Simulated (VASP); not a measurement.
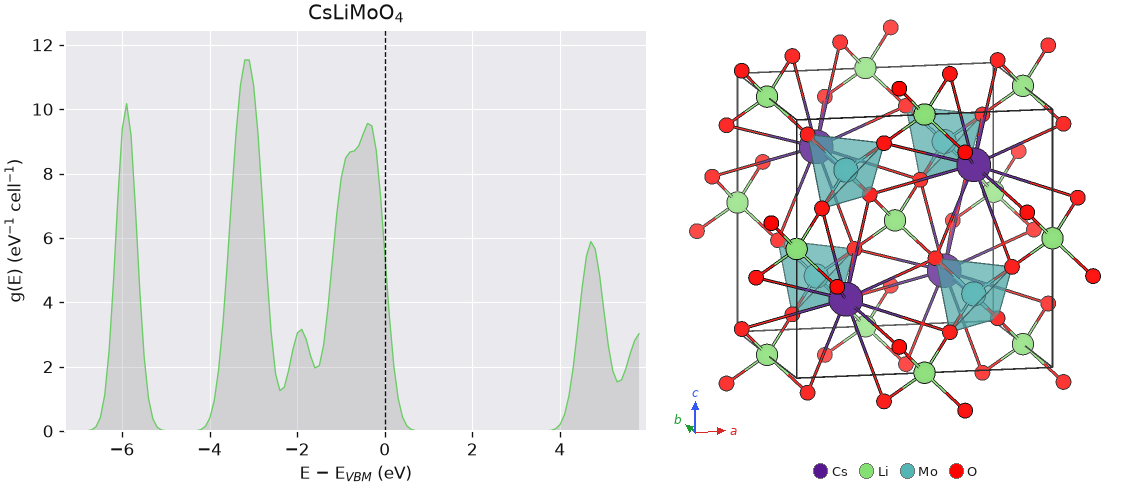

Density of states, beside the structure. Energies are counted from the top of the valence band. The DOS curve is built from the levels of the k mesh with Gaussians 0.55 eV wide, which also blur the band edges; ripples of that width can come from the mesh.

System: CsLiMoO$_{4}$, space group F-43m (No. 216), 7 atoms in the primitive cell; cubic a = 8.403 Å.

VASP 6.6.1; LDA, VASP PAW LDA potentials, release 64 (Cs_sv, Li_sv, Mo_sv, O), no spin polarisation, no spin-orbit coupling, 6×6×6 k mesh, 520 eV cutoff, Gaussian smearing of 0.03 eV.

**Metal or insulator, going by the density of states?**

There is a gap; over the k points computed it is 4.40 eV (indirect; the smallest direct gap on the k mesh is 4.46 eV).

LDA, GGA and most meta-GGA functionals understate gaps. The cell comes from a database of computed structures, and whether it is the stable form of this composition wasn't checked. The cell was derived from a database entry in an earlier step, so it needn't be the measured one.

The LDA band structure behind this (7 atoms in its input) took 4.9 min on 2 MPI ranks of Intel Xeon Platinum 8488C (Sapphire Rapids). The command was `mpirun -np 2 vasp_std > vasp.out`. The host was shared with other jobs.
